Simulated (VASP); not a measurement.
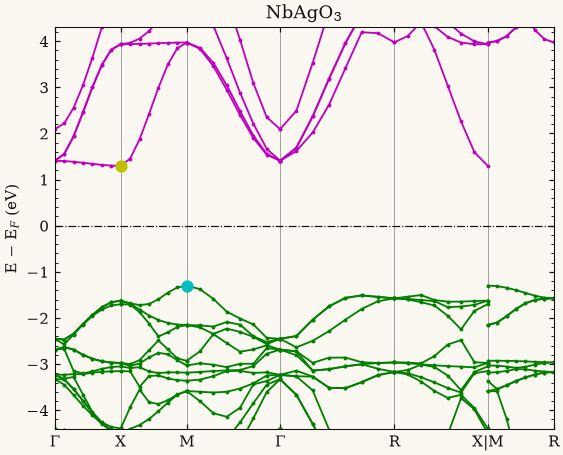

Band structure of cubic perovskite-type NbAgO₃, space group Pm-3m, 5 atoms in the cell (cubic a = 4.024 Å). VASP; HSE06, VASP PAW PBE potentials, release 64 (Ag, Nb_sv, O), no spin polarisation, no spin-orbit coupling, 4×4×4 k mesh, 520 eV cutoff. Energies are counted from the Fermi level, put mid-gap where there is a gap.

The material is gapped. The gap along this path is 2.60 eV and indirect, from the valence-band top at M to the conduction-band bottom at X; the smallest direct gap is 2.92 eV, at X. The top valence level at M is a single band, not degenerate (spin aside). The direct gaps are 5.27 eV at M, 2.92 eV at X and 3.86 eV at Γ.

The PAW data sets were made with another functional. The k mesh is thin for exact exchange. The cell is at −11 GPa in this functional. The cell comes from a database of computed structures, and whether it is the stable form of this composition wasn't checked.

Cost: the HSE06 band structure behind this (5 atoms in its input) took 11 min of wall time on 4 MPI ranks of Intel Xeon 6975P-C (Granite Rapids). The command was `mpirun -np 4 vasp_std > vasp.out`. The host was shared, so the time is rough.
